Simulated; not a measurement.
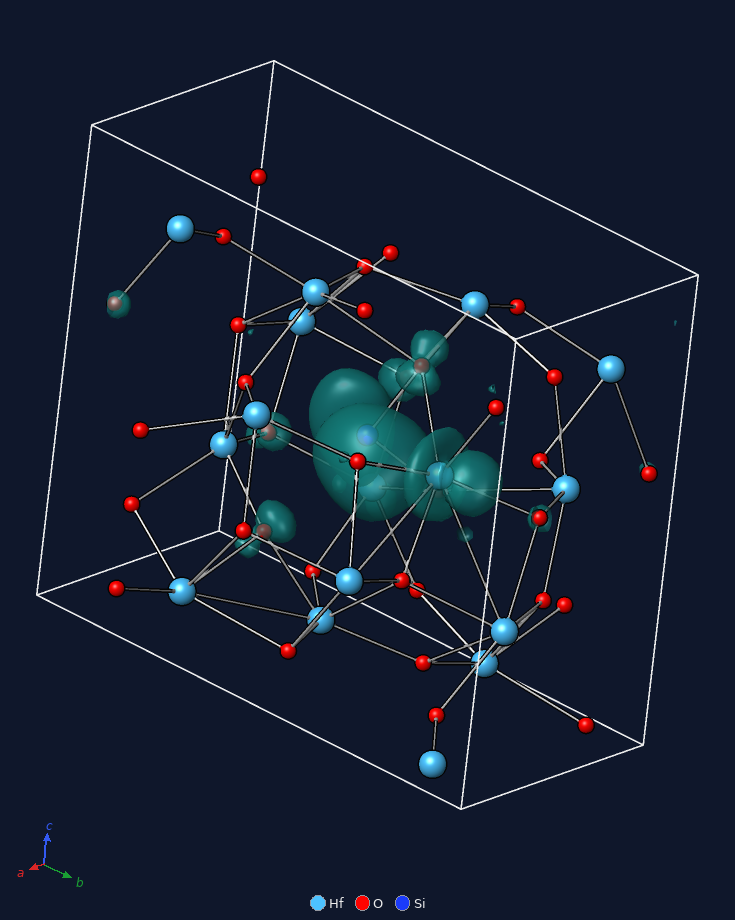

*Interstitial Si in HfO2 (48-site supercell, relaxed). Density of the Kohn–Sham states between −0.54 and −0.36 eV from the Fermi level (set midway between the highest filled and lowest empty level), scaled to one electron: teal surface at 0.02 1/Å³, in the supercell (defect at the centre) seen slightly off an axis.*

Host space group P2_12_12; k mesh 2×2×2, Gaussian smearing of 0.05 eV; spin-polarised. The whole host distorts in the relaxation (its database cell isn't a minimum at this level), so more than the defect changes. The Si atom has relaxed 1.3 Å away from where it was put; distances are from its end position. The host cell comes from a database of computed structures, not from a measurement. Periodic copies of the defect are only 8.7 Å apart, so its states may overlap. The defect started at one place with small seeded moments; other sites and spin states weren't tried.

Computed with DFT PBE, scalar-relativistic, plane waves, PAW.

Core electrons are frozen (PAW), so the fields are smoothed inside the atomic spheres.

> Is this a localised defect state, and where does it sit?

The summed density of these states is localised: about 85 % of it stands above the even share that like atoms far from the site hold, and about 65 % lies on the four atoms within 2.4 Å of the site, out of 49. The largest shares are on the Si atom at the site (35 %), one Hf atom 2.3 Å from the site (20 %) and two O atoms 1.8 Å from the site (10 % together).
Shares are sums over atomic cells sized by the Bader volumes.
Projected on a minimal set of atomic orbitals, a measure other than the cells, its character is Hf 5d (40 %), Si 3p (35 %) and O 2p (20 %).
The window holds 2 spin-orbitals, filled.
The perfect supercell's gap on this k mesh is 3.9 eV (semilocal functionals narrow gaps, and a coarse mesh can miss the band edges).

Run times: 4.1 min (state densities), 12 s (perfect supercell) and 2.5 min (neutral defect), on 4 threads of Intel(R) Xeon(R) Platinum 8488C (Sapphire Rapids) (shared host).
